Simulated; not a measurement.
**TlCrSe2: density, localisation and related maps**

Input

```
crystal:
  lattice:
    - [1.7452845132, 1.0076404835, 8.9705874508]
    - [-1.7452845132, 1.0076404835, 8.9705874508]
    - [0.0, -2.0152809671, 8.9705874508]
  atoms:
    - { symbol: Cr, position: [0.0, 0.0, 0.0] }
    - { symbol: Tl, position: [0.5, 0.5, 0.5] }
    - { symbol: Se, position: [0.38463233, 0.38463233, 0.38463233] }
    - { symbol: Se, position: [0.61536767, 0.61536767, 0.61536767] }
basis:
  ecutwfc: 420
kpoints:
  mp_grid: { grid: [12, 12, 12] }
hamiltonian:
  xc: pbesol
scf:
  occupations: { method: gaussian, width: 0.1 }
  lower_state_search: "off"
output:
  forces: true
  stress: true
  eigenvalues: true
  write_density: true
  write_potential: true
  elf: true
  volumetric_format: npy
```

Run with:

```sh
dft run input.yaml --threads 1 --pin off --max-ram 2560MiB --backend cpu --events-out ev --progress --plain --runs-dir out
```

Below, planes, directions and counts refer to the conventional cell (a = 3.49 Å, b = 3.49 Å, c = 26.91 Å, α = 90.00°, β = 90.00°, γ = 120.00°).

Space group R-3m; a structure from a database of computed crystals, not necessarily the ambient phase; computed pressure about −3 GPa in this cell; computed without spin polarisation.

All numbers below come from DFT PBEsol, scalar-relativistic, plane waves, PAW.

In a PAW calculation such maps are meaningful between the atoms, not at the nuclei.

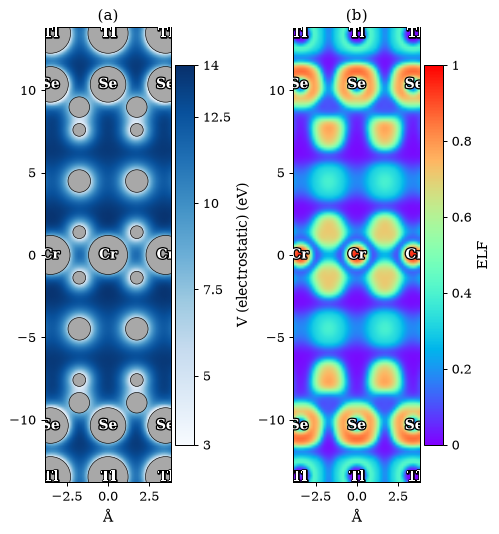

Figure 1. (a) electrostatic potential energy of an electron; (b) ELF on the (100) plane of the conventional cell. Grey discs cover the atomic cores in the potential map.

### What do the fields say about this system?

Atoms in the plane: Cr, Tl and Se. Tl–Se (3.10 Å): the ELF is about 0.25 at the midpoint. The features right at Cr lie inside the PAW spheres, where the map follows smoothed inner orbitals and isn't to be read closely. Outside the cores the potential energy rises away from the atoms and is highest about 2.2 Å from the nearest atoms; its zero is arbitrary.

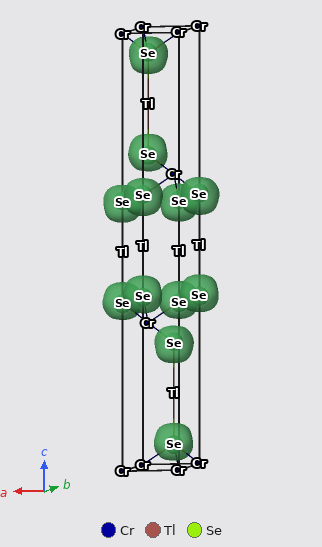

Figure 2. Isosurface of the electron localisation function at 0.65 (green), seen at an oblique angle. Only the valence region is drawn (cores and ρ < 0.01 e/Å³ removed). Sticks mark near contacts.

### What do the ELF domains correspond to?

At this value the surface marks out six regions wrapped around Se (the valence shell of each), counted in one cell of 12 atoms. Any copies at cell faces, edges or corners count once. Along the contacts the grid gives the following. Cr–Se (2.44 Å): the ELF is about 0.55 at the midpoint.

### Does the calculation give a band gap?

It has no gap at the Fermi level in this calculation; for some compounds with open d or f shells that is a failure of the functional, or of the magnetic order tried, and not a property.

Run time: the PBEsol single point behind this (4 atoms in its input) took 36 s (wall time) on one thread of Arm Neoverse V2, with a peak memory of 0.68 GiB. The host was shared, and the program was a development build.
